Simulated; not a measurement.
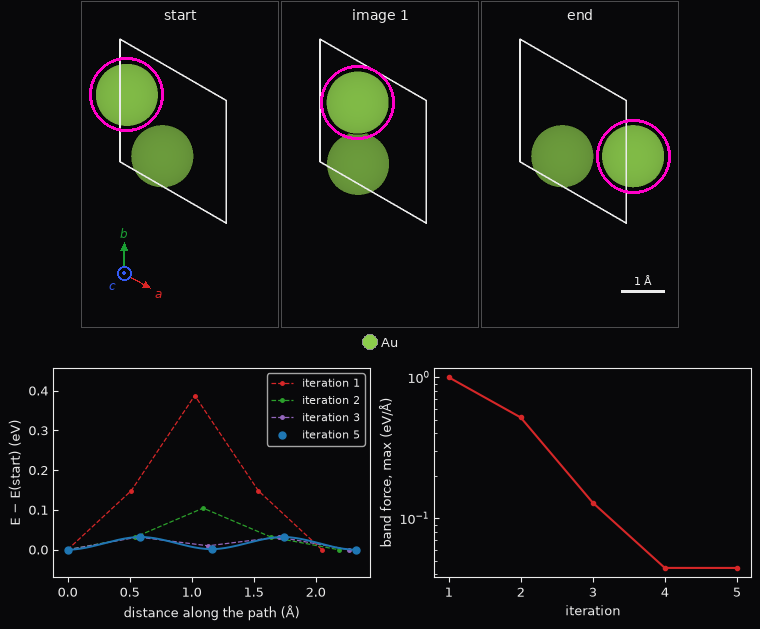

NEB run on a 2-atom cell of Au (set up in P6_3/mmc). Images are numbered from 0 (start) to 4 (end). The plot follows the band through its iterations. A spheres-only model of the simulation cell (origin moved), seen along the c axis. The moving atom is ringed, with any periodic copies.

Method: DFT, PBE, all-electron LAPW, scalar-relativistic. Run with plane-wave cutoff 345 eV; k-point mesh 9 × 9 × 5; Fermi-Dirac smearing 0.05 eV; 3 movable images; climbing image.

How did the profile develop, and is the result final?

Answer. The run is converged, with reservations. The band converged in 5 iterations. The largest component of the band force went from 1 to 0.045 eV/Å. The climbing image converged on the top of the path. The first iteration put the highest image at 0.388 eV. The barrier is about 0.032 eV in both directions, with image 1 at the top; the ends have the same energy. The profile has 2 maxima (images 1, 3) with a dip at image 2 (0.001 eV), so the process runs in steps.

The run took 54 min on 4 threads of Arm Neoverse N1, with other jobs on the host, peak memory 3 GiB.
